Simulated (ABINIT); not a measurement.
**Band-structure run, with input and output: Nb2O5 (part 3 of 3)**

The same run, continued: Nb2O5 (C2, 7 atoms in the cell); Kohn-Sham DFT of a periodic cell, TB-mBJ, JTH PAW LDA v2.0, no spin polarisation (ABINIT 10.8.3); cutoff 761.92 eV, 4×4×3 k-mesh, fermi-dirac of 0.05 eV. The structure derives from a Materials Project entry.

Geometry of the input (Å; fractional positions):
```
3.0911  -2.6263  0.0000
3.0911  2.6263  0.0000
-2.8002  0.0000  5.1307
Nb 0.1503  0.2291  0.2951
Nb 0.7709  0.8497  0.7049
O  0.3627  0.7911  0.3537
O  0.7621  0.8841  0.0360
O  0.1159  0.2379  0.9640
O  0.2089  0.6373  0.6463
O  0.7171  0.2829  0.5000
```

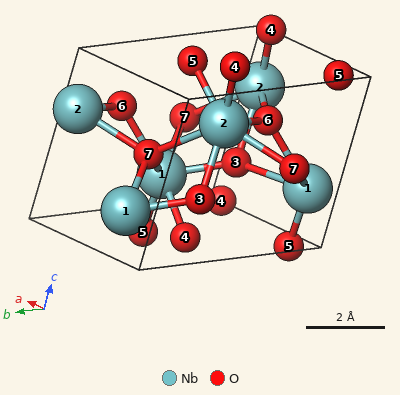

Fig. 1: The structure as given in the input (ball-and-stick view of the cell 2 times as large as that of the calculation, set on its symmetry axes, seen at an oblique angle; atoms are numbered from 1 in the order of the input). An atom can appear more than once, as a periodic image.

Output, continued
```
 -8.9165E-01 -8.8594E-01 -4.5189E-01 -4.0275E-01 -3.9791E-01 -3.9141E-01
 -3.8804E-01  7.0504E-02  8.6655E-02  9.9202E-02  1.0881E-01  1.3086E-01
  1.5006E-01  1.5544E-01  1.7345E-01  1.7693E-01  1.8479E-01  2.0576E-01
  2.1418E-01  2.2197E-01  2.3351E-01  2.6655E-01  3.9456E-01  4.0404E-01
  4.1722E-01  4.3331E-01  4.4200E-01  4.6408E-01  4.7997E-01  4.9563E-01
  5.1312E-01  5.2821E-01  6.0059E-01  7.9437E-01
 Non-SCF case, kpt    8 ( -0.20000  0.00000  0.00000), residuals and eigenvalues=
  8.39E-12  8.79E-12  5.81E-12  3.56E-12  6.98E-12  5.05E-12  8.16E-12  4.09E-12
  7.63E-12  4.30E-12  9.85E-12  6.81E-12  9.86E-12  9.43E-12  3.11E-12  6.69E-12
  8.55E-12  7.30E-12  4.83E-12  2.37E-12  7.62E-12  2.63E-12  2.92E-12  4.64E-12
  9.23E-12  9.10E-12  5.46E-12  3.93E-12  9.69E-12  3.11E-12  4.13E-12  3.35E-12
  6.57E-12  8.64E-12  3.59E-12  3.00E-12  5.26E-12  4.18E-12  9.56E-12  7.47E-05
 -1.7796E+00 -1.7781E+00 -9.0760E-01 -9.0131E-01 -8.9587E-01 -8.9470E-01
 -8.9155E-01 -8.8666E-01 -4.4686E-01 -4.0560E-01 -3.9663E-01 -3.9300E-01
 -3.8745E-01  7.1142E-02  8.6982E-02  1.0083E-01  1.1391E-01  1.2484E-01
  1.4568E-01  1.6115E-01  1.6563E-01  1.7787E-01  1.8824E-01  2.0551E-01
  2.1657E-01  2.2517E-01  2.3673E-01  2.5818E-01  3.8647E-01  4.0504E-01
  4.2059E-01  4.2728E-01  4.3927E-01  4.6361E-01  4.7967E-01  4.9172E-01
  5.1225E-01  5.2906E-01  6.1762E-01  7.9031E-01
 Non-SCF case, kpt    9 ( -0.30000  0.00000  0.00000), residuals and eigenvalues=
  3.32E-12  7.27E-12  3.70E-12  9.06E-12  5.14E-12  3.55E-12  6.98E-12  5.55E-12
  2.80E-12  8.24E-12  3.79E-12  6.54E-12  3.61E-12  7.15E-12  5.70E-12  4.06E-12
  4.58E-12  4.94E-12  2.65E-12  2.77E-12  5.91E-12  5.07E-12  5.74E-12  6.97E-12
  5.41E-12  5.79E-12  3.61E-12  6.88E-12  4.54E-12  2.71E-12  7.68E-12  5.22E-12
  8.49E-12  7.56E-12  8.19E-12  2.59E-12  2.19E-12  8.08E-12  1.18E-09  3.20E-05
 -1.7795E+00 -1.7783E+00 -9.0699E-01 -9.0126E-01 -8.9660E-01 -8.9513E-01
 -8.9127E-01 -8.8762E-01 -4.3950E-01 -4.0943E-01 -3.9685E-01 -3.9314E-01
 -3.8764E-01  7.4973E-02  8.2440E-02  1.0593E-01  1.1828E-01  1.2577E-01
  1.4073E-01  1.5664E-01  1.6445E-01  1.7677E-01  1.8681E-01  2.0750E-01
  2.1821E-01  2.2931E-01  2.3867E-01  2.5166E-01  3.7886E-01  4.0126E-01
  4.1623E-01  4.3372E-01  4.3812E-01  4.6098E-01  4.7838E-01  4.8867E-01
  5.1075E-01  5.2711E-01  6.4431E-01  7.7703E-01
 Non-SCF case, kpt   10 ( -0.40000  0.00000  0.00000), residuals and eigenvalues=
  8.40E-12  6.01E-12  3.60E-12  3.46E-12  7.24E-12  3.32E-12  7.93E-12  5.60E-12
  3.55E-12  7.68E-12  8.08E-12  4.54E-12  5.10E-12  2.76E-12  2.40E-12  3.75E-12
  3.02E-12  2.24E-12  8.45E-12  2.79E-12  2.21E-12  7.27E-12  2.68E-12  2.51E-12
  3.97E-12  3.37E-12  2.35E-12  3.06E-12  3.90E-12  5.53E-12  9.88E-12  6.57E-12
  4.65E-12  4.68E-12  5.69E-12  8.21E-12  3.50E-12  2.81E-11  3.33E-08  9.96E-06
 -1.7793E+00 -1.7784E+00 -9.0657E-01 -9.0086E-01 -8.9742E-01 -8.9561E-01
 -8.9085E-01 -8.8850E-01 -4.3123E-01 -4.1446E-01 -3.9779E-01 -3.9257E-01
 -3.8810E-01  7.4176E-02  8.7477E-02  1.0825E-01  1.1475E-01  1.3105E-01
  1.3947E-01  1.5376E-01  1.6501E-01  1.7306E-01  1.8367E-01  2.0618E-01
  2.1533E-01  2.3546E-01  2.4089E-01  2.4918E-01  3.7279E-01  3.9677E-01
  4.1576E-01  4.3545E-01  4.4346E-01  4.5855E-01  4.7175E-01  4.9029E-01
  5.1089E-01  5.2215E-01  6.7646E-01  7.5262E-01
 Non-SCF case, kpt   11 ( -0.50000  0.00000  0.00000), residuals and eigenvalues=
  6.58E-12  3.65E-12  5.50E-12  6.50E-12  5.62E-12  5.21E-12  3.91E-12  3.91E-12
  4.65E-12  4.48E-12  3.47E-12  3.61E-12  5.44E-12  2.83E-12  7.60E-12  4.01E-12
  5.40E-12  3.29E-12  3.84E-12  2.80E-12  4.73E-12  8.03E-12  6.83E-12  6.94E-12
  3.67E-12  6.21E-12  5.54E-12  2.82E-12  3.05E-12  6.35E-12  8.09E-12  6.86E-12
  8.06E-12  8.09E-12  4.58E-12  2.64E-12  9.35E-12  2.49E-11  1.02E-07  2.30E-07
 -1.7792E+00 -1.7785E+00 -9.0643E-01 -9.0051E-01 -8.9788E-01 -8.9581E-01
 -8.9060E-01 -8.8892E-01 -4.2553E-01 -4.1885E-01 -3.9821E-01 -3.9233E-01
 -3.8831E-01  7.2554E-02  9.5723E-02  1.0551E-01  1.1066E-01  1.3294E-01
  1.4073E-01  1.5496E-01  1.6214E-01  1.7409E-01  1.8206E-01  2.0307E-01
  2.1345E-01  2.3870E-01  2.4464E-01  2.4628E-01  3.7026E-01  3.9526E-01
  4.1660E-01  4.3436E-01  4.5072E-01  4.5415E-01  4.6812E-01  4.9162E-01
  5.1245E-01  5.1833E-01  6.9999E-01  7.3151E-01

Result for kinetic energy density :

--------------------------------------------------------------------------------
 Total kinetic energy density [Ha/Bohr^3]
)     Maximum=    2.4924E+00  at reduced coord.    0.7200    0.2800    0.5000
)     Minimum=    6.6632E-04  at reduced coord.    0.6000    0.4600    0.0694
   Integrated=    6.4779E+01
--------------------------------------------------------------------------------

--- !ResultsGS
iteration_state: {dtset: 2, }
comment   : Summary of ground state results
lattice_vectors:
- [  5.8413362,  -4.9629991,   0.0000000, ]
- [  5.8413362,   4.9629991,   0.0000000, ]
- [ -5.2915336,   0.0000000,   9.6956991, ]
lattice_lengths: [   7.66502,    7.66502,   11.04567, ]
lattice_angles: [111.413, 111.413,  80.705, ] # degrees, (23, 13, 12)
lattice_volume:   5.6216722E+02
convergence: {deltae:  0.000E+00, res2:  0.000E+00, residm:  9.928E-12, diffor:  0.000E+00, }
etotal    :  -1.61516261E+02
entropy   :   0.00000000E+00
fermie    :   3.17481804E-01
cartesian_stress_tensor: null
pressure_GPa: null
xred      :
- [  1.5030E-01,   2.2909E-01,   2.9506E-01, Nb]
- [  7.7091E-01,   8.4970E-01,   7.0494E-01, Nb]
- [  3.6268E-01,   7.9107E-01,   3.5373E-01,  O]
- [  7.6211E-01,   8.8408E-01,   3.6049E-02,  O]
- [  1.1592E-01,   2.3789E-01,   9.6395E-01,  O]
- [  2.0893E-01,   6.3732E-01,   6.4627E-01,  O]
- [  7.1714E-01,   2.8286E-01,   5.0000E-01,  O]
cartesian_forces: null
force_length_stats: {min: null, max: null, mean: null, }
...

 Integrated electronic density in atomic spheres:
 ------------------------------------------------
 Atom  Sphere_radius  Integrated_density
    1        2.22094          9.96020941
    2        2.22094          9.96020941
    3        1.41465          4.67687388
    4        1.41465          4.65968733
    5        1.41465          4.65968733
    6        1.41465          4.67687388
    7        1.41465          4.62911587

================================================================================

 ----iterations are completed or convergence reached----

 Mean square residual over all n,k,spin=   54.264E-13; max=  99.285E-13
 reduced coordinates (array xred) for    7 atoms
       0.150302000000      0.229092000000      0.295059000000
       0.770908000000      0.849698000000      0.704941000000
       0.362684000000      0.791066000000      0.353734000000
       0.762114000000      0.884080000000      0.036049000000
       0.115920000000      0.237886000000      0.963951000000
       0.208934000000      0.637316000000      0.646266000000
       0.717140000000      0.282860000000      0.500000000000

 cartesian coordinates (angstrom) at end:
    1      0.34653343780700     0.20692664974000     1.51387189883700
    2      3.03551156219300     0.20692664974000     3.61687110116300
    3      2.57584748879400     1.12506221689200     1.81491824436200
    4      4.98761063399700     0.32032003759600     0.18495815440700
    5     -1.60556563399700     0.32032003759600     4.94578484559300
    6      0.80619751120600     1.12506221689200     3.31582475563800
    7      1.69102250000000    -1.14055216968000     2.56537150000000
 length scales=  1.889726125908  1.889726125908  1.889726125908 bohr
              =  1.000000000000  1.000000000000  1.000000000000 angstroms
 Eigenvalues (   eV  ) for nkpt=  11  k points:
 kpt#   1, nband= 40, wtk=  1.00000, kpt=  0.0000 -0.5000  0.5000 (reduced coord)
 -48.42094  -48.38929  -24.68629  -24.56730  -24.39605  -24.34789  -24.29261  -24.10652
 -11.81617  -11.17229  -10.76531  -10.65699  -10.62732    1.83449    2.26722    2.91730
   3.20249    3.46172    3.79668    4.13452    4.37032    4.98236    5.44957    5.66195
   5.93575    6.12869    6.32158    6.78802   10.61913   10.95622   11.47715   11.63690
  11.94401   12.37207   12.88469   13.12275   13.85064   14.38405   19.28669   19.72475
 kpt#   2, nband= 40, wtk=  1.00000, kpt=  0.0000 -0.4000  0.4000 (reduced coord)
 -48.42207  -48.38834  -24.68960  -24.56016  -24.39508  -24.34691  -24.29004  -24.10552
 -11.88028  -11.14255  -10.75624  -10.66907  -10.61679    1.86923    2.24613    2.80517
   3.31621    3.41574    3.77933    4.22722    4.38131    4.94395    5.38804    5.66215
   5.94902    6.10247    6.37447    6.82933   10.61861   11.01005   11.46504   11.62457
  11.86245   12.44001   12.88219   13.19056   13.82670   14.43706   18.48290   20.44774
 kpt#   3, nband= 40, wtk=  1.00000, kpt=  0.0000 -0.3000  0.3000 (reduced coord)
 -48.42477  -48.38621  -24.69762  -24.54448  -24.38996  -24.34460  -24.28325  -24.10316
 -12.02738  -11.08115  -10.73381  -10.69886  -10.59403    1.92624    2.23905    2.68710
   3.20869    3.50571    3.81474    4.32867    4.47367    4.87048    5.26370    5.66263
   5.91730    6.10634    6.39751    6.96771   10.65196   11.04314   11.41574   11.65486
  11.84833   12.44053   12.95717   13.32221   13.82610   14.50998   17.54235   21.12620
 kpt#   4, nband= 40, wtk=  1.00000, kpt=  0.0000 -0.2000  0.2000 (reduced coord)
 -48.42778  -48.38390  -24.70670  -24.53019  -24.37856  -24.34195  -24.27426  -24.10113
 -12.18571  -11.01734  -10.76087  -10.68202  -10.57615    1.93289    2.30129    2.65876
   3.00107    3.64823    3.90449    4.26373    4.58602    4.86671    5.18748    5.61150
   5.90728    6.03400    6.37816    7.15127   10.69427   11.02814   11.38769   11.74741
  11.90998   12.46524   13.03821   13.43932   13.88235   14.50448   16.78600   21.36569
 kpt#   5, nband= 40, wtk=  1.00000, kpt=  0.0000 -0.1000  0.1000 (reduced coord)
 -48.43003  -48.38225  -24.71392  -24.52206  -24.36619  -24.33939  -24.26631  -24.10024
 -12.30248  -10.95712  -10.81882  -10.63765  -10.57633    1.93439    2.30640    2.71254
   2.89972    3.76637    3.92250    4.22684    4.61921    4.88273    5.13456    5.57139
   5.83663    5.99427    6.34914    7.29596   10.76663   11.01627   11.30527   11.87382
  12.00330   12.55736   13.07244   13.50803   13.93865   14.41462   16.33002   21.56663
 kpt#   6, nband= 40, wtk=  1.00000, kpt=  0.0000  0.0000  0.0000 (reduced coord)
 -48.43081  -48.38163  -24.71664  -24.51954  -24.36101  -24.33802  -24.26305  -24.10012
 -12.34515  -10.91491  -10.86193  -10.60261  -10.59460    1.94102    2.28864    2.70694
   2.92754    3.82329    3.87291    4.24147    4.73246    4.79618    5.06944    5.59478
   5.79459    5.97360    6.34010    7.34975   10.85739   10.97854   11.22903   11.94601
  12.06266   12.59863   13.08115   13.52550   13.95695   14.35658   16.18643   21.63704
 kpt#   7, nband= 40, wtk=  1.00000, kpt= -0.1000  0.0000  0.0000 (reduced coord)
 -48.42973  -48.38256  -24.71123  -24.52190  -24.36520  -24.33975  -24.26296  -24.10754
 -12.29661  -10.95934  -10.82763  -10.65086  -10.55918    1.91851    2.35802    2.69943
   2.96096    3.56075    4.08346    4.22971    4.71969    4.81463    5.02838    5.59906
   5.82821    6.04015    6.35415    7.25308   10.73651   10.99442   11.35302   11.79085
  12.02752   12.62835   13.06059   13.48682   13.96273   14.37346   16.34291   21.61599
 kpt#   8, nband= 40, wtk=  1.00000, kpt= -0.2000  0.0000  0.0000 (reduced coord)
 -48.42657  -48.38517  -24.69717  -24.52587  -24.37793  -24.34589  -24.26039  -24.12733
 -12.15973  -11.03705  -10.79282  -10.69416  -10.54316    1.93588    2.36689    2.74380
   3.09953    3.39702    3.96414    4.38518    4.50689    4.84002    5.12236    5.59226
   5.89306    6.12720    6.44180    7.02541   10.51630   11.02171   11.44474   11.62681
  11.95318   12.61549   13.05257   13.38037   13.93906   14.39656   16.80635   21.50540
 kpt#   9, nband= 40, wtk=  1.00000, kpt= -0.3000  0.0000  0.0000 (reduced coord)
 -48.42199  -48.38907  -24.68056  -24.52460  -24.39760  -24.35782  -24.25265  -24.15327
 -11.95940  -11.14114  -10.79871  -10.69776  -10.54822    2.04011    2.24331    2.88251
   3.21848    3.42234    3.82947    4.26235    4.47492    4.81010    5.08328    5.64635
   5.93785    6.23979    6.49458    6.84805   10.30925   10.91888   11.32610   11.80205
  11.92187   12.54393   13.01740   13.29732   13.89810   14.34349   17.53260   21.14401
 kpt#  10, nband= 40, wtk=  1.00000, kpt= -0.4000  0.0000  0.0000 (reduced coord)
 -48.41718  -48.39323  -24.66890  -24.51357  -24.41991  -24.37068  -24.24132  -24.17736
 -11.73431  -11.27810  -10.82429  -10.68229  -10.56068    2.01843    2.38038    2.94562
   3.12258    3.56601    3.79531    4.18413    4.49023    4.70920    4.99790    5.61044
   5.85938    6.40733    6.55499    6.78062   10.14406   10.79660   11.31333   11.84918
  12.06729   12.47766   12.83708   13.34157   13.90204   14.20853   18.40733   20.47990
 kpt#  11, nband= 40, wtk=  1.00000, kpt= -0.5000  0.0000  0.0000 (reduced coord)
 -48.41483  -48.39535  -24.66519  -24.50409  -24.43266  -24.37621  -24.23439  -24.18888
 -11.57932  -11.39742  -10.83585  -10.67582  -10.56638    1.97430    2.60475    2.87114
   3.01120    3.61748    3.82940    4.21654    4.41210    4.73726    4.95416    5.52583
   5.80827    6.49536    6.65689    6.70165   10.07532   10.75561   11.33634   11.81962
  12.26485   12.35799   12.73818   13.37768   13.94459   14.10446   19.04762   19.90533

== END DATASET(S) ==============================================================
================================================================================

 -outvars: echo values of variables after computation  --------
            acell      1.8897261259E+00  1.8897261259E+00  1.8897261259E+00 Bohr
           etotal1    -1.6151626062E+02
            fcart1     9.9999999999E+99  9.9999999999E+99  9.9999999999E+99
                       9.9999999999E+99  9.9999999999E+99  9.9999999999E+99
                       9.9999999999E+99  9.9999999999E+99  9.9999999999E+99
                       9.9999999999E+99  9.9999999999E+99  9.9999999999E+99
                       9.9999999999E+99  9.9999999999E+99  9.9999999999E+99
                       9.9999999999E+99  9.9999999999E+99  9.9999999999E+99
                       9.9999999999E+99  9.9999999999E+99  9.9999999999E+99
            rprim      3.0911020000E+00 -2.6263060000E+00  0.0000000000E+00
                       3.0911020000E+00  2.6263060000E+00  0.0000000000E+00
                      -2.8001590000E+00  0.0000000000E+00  5.1307430000E+00
           strten1     9.9999999999E+99  9.9999999999E+99  9.9999999999E+99
                       9.9999999999E+99  9.9999999999E+99  9.9999999999E+99
           xangst      3.4653343781E-01  2.0692664974E-01  1.5138718988E+00
                       3.0355115622E+00  2.0692664974E-01  3.6168711012E+00
                       2.5758474888E+00  1.1250622169E+00  1.8149182444E+00
                       4.9876106340E+00  3.2032003760E-01  1.8495815441E-01
                      -1.6055656340E+00  3.2032003760E-01  4.9457848456E+00
                       8.0619751121E-01  1.1250622169E+00  3.3158247556E+00
                       1.6910225000E+00 -1.1405521697E+00  2.5653715000E+00
             xred      1.5030200000E-01  2.2909200000E-01  2.9505900000E-01
                       7.7090800000E-01  8.4969800000E-01  7.0494100000E-01
                       3.6268400000E-01  7.9106600000E-01  3.5373400000E-01
                       7.6211400000E-01  8.8408000000E-01  3.6049000000E-02
                       1.1592000000E-01  2.3788600000E-01  9.6395100000E-01
                       2.0893400000E-01  6.3731600000E-01  6.4626600000E-01
                       7.1714000000E-01  2.8286000000E-01  5.0000000000E-01
 Calculation completed.
```

Summary

| quantity | value |
| --- | --- |
| outcome | converged |
| space group (tolerance 0.01 Å) | C2 (5) |
| electrons treated | 56 |
| Fermi energy | 8.639 eV |
| gap on the k-point mesh | 2.73 eV |
| gap on the band path | 2.73 eV |
| hardware | 4 threads of Intel Xeon (Granite Rapids), 32 GiB of memory available, shared host |
| wall time | 3.7 min (CPU time 15 min) |
| peak memory | 0.72 GiB |
